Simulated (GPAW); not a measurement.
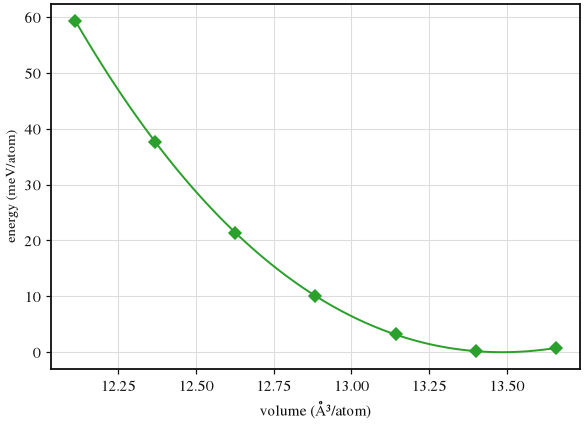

Plotted: energy against volume.

Computed with GPAW 26.7.0: PAW DFT in plane waves, on a grid or in atomic orbitals, no spin polarisation; energies at scaled volumes of the given cell, shape and fractions fixed, counted from the fit's minimum, third-order Birch-Murnaghan fit. Level: BP86.

> For which of these solids was it computed?
A. Cu₂O, Pn-3m (No. 224)
B. W, Im-3m (No. 229)
C. Sr₃SnO, Pm-3m (No. 221)

A, Cu₂O: energy from 0.15 meV/atom to 59.35 meV/atom, V0 13.48 Å³/atom, B0 111 GPa. The others give: Sr₃SnO, energy from 0.26 meV/atom to 36.05 meV/atom, V0 27.69 Å³/atom, B0 44.8 GPa; W, energy from 0 meV/atom to 100 meV/atom, V0 16.14 Å³/atom, B0 296 GPa.

Timing: 3 timed runs behind this (BP86 equation of state) took 52 s to 5.7 min of wall time each, on one thread of Arm Neoverse V2 or Intel Xeon Platinum 8488C (Sapphire Rapids). The hosts were shared with other jobs, which can slow a run.
